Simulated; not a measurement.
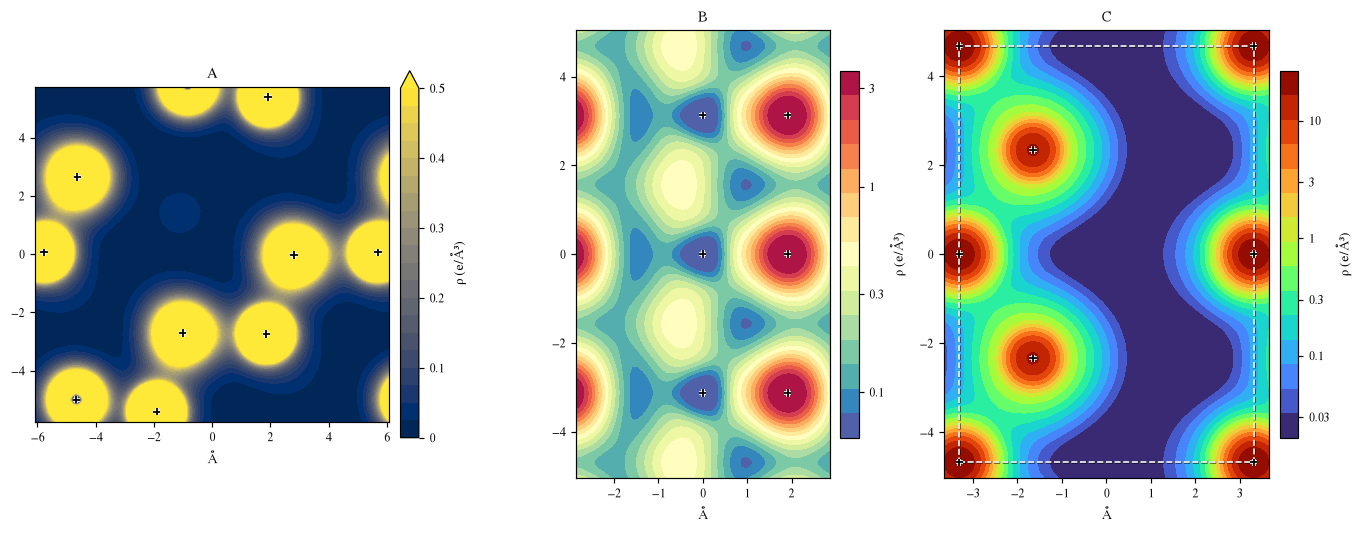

The valence electron density of 3 systems, each on a plane through atoms (crosses mark nuclei in the plane).

These are results of DFT PBE, scalar-relativistic, plane waves, PAW, not measurements.

System 1: AlN, the (11̄0) plane of the conventional cell. Space group P6₃mc.

```
Al N
1.0
     3.13025    0.00000    0.00000
    -1.56512    2.71087    0.00000
     0.00000    0.00000    5.01796
Al N
2 2
Direct
  0.33333 0.66667 0.99923
  0.66667 0.33333 0.49923
  0.33333 0.66667 0.38077
  0.66667 0.33333 0.88077
```

System 2: Cd₁₅Te₁₅Cl (cell with a defect), the (11̄0) plane of the calculation cell. Spin-polarised.

```
CELL_PARAMETERS angstrom
-6.61737 6.61737 6.61737
6.61737 -6.61737 6.61737
6.61737 6.61737 -6.61737
ATOMIC_POSITIONS crystal
Cd 0.99600 0.48619 0.49349
Cd 0.99909 0.74883 0.24853
Cd 0.23720 0.99343 0.74533
Cd 0.99604 0.99362 0.98549
Cd 0.23743 0.24541 0.49331
Cd 0.25259 0.50233 0.25500
Cd 0.49948 0.74902 0.74846
Cd 0.25253 0.75472 0.00209
Cd 0.50702 0.00872 0.50843
Cd 0.49948 0.24871 0.24873
Cd 0.74419 0.48586 0.74544
Cd 0.50552 0.50171 0.00154
Cd 0.75908 0.75593 0.50822
Cd 0.75885 0.00828 0.25542
Cd 0.74420 0.24556 0.98535
Cl 0.29098 0.54066 0.04046
Te 0.24531 0.74276 0.74610
Te 0.24932 0.99908 0.49898
Te 0.49342 0.24606 0.99455
Te 0.24526 0.24617 0.24249
Te 0.49344 0.49482 0.74591
Te 0.50181 0.75124 0.49948
Te 0.74965 0.99916 0.99814
Te 0.50166 0.99962 0.25085
Te 0.76650 0.24692 0.74655
Te 0.74960 0.49849 0.49899
Te 0.99661 0.74277 0.99457
Te 0.74981 0.75082 0.25058
Te 0.99782 0.01507 0.74650
Te 0.99782 0.24684 0.51427
Te 0.99653 0.49481 0.24252
```

System 3: CdTe, the (110) plane of the conventional cell. Space group F-43m.

Which map belongs to which system?

Panel A is system 2, Cd₁₅Te₁₅Cl: the plane holds Cd, Cl and Te. Cd–Cl (2.78 Å): ρ at the midpoint is about 0.23 e/Å³. Panel B is system 1, AlN: the plane holds Al and N. Al–N (1.91 Å): ρ at the midpoint is about 0.66 e/Å³. Panel C is system 3, CdTe: the plane holds Cd and Te. Cd–Te (2.87 Å): ρ is about 0.32 e/Å³ halfway.

Wall times: PBE cell relaxation (2 runs, 2 to 4 atoms), 11 to 24 s each on 1 to 2 threads; PBE relaxation (31 atoms), 4.5 min on 8 threads. They ran on Arm Neoverse V1 or Intel Xeon 6975P-C (Granite Rapids). Launch command of the longest: `dft run input.yaml --threads 8 --pin off --max-ram 22528MiB --backend cpu --events-out ev --progress --plain --runs-dir out`. This isn't a like-for-like benchmark. The hosts were shared, so the times are rough. The program was a development build.
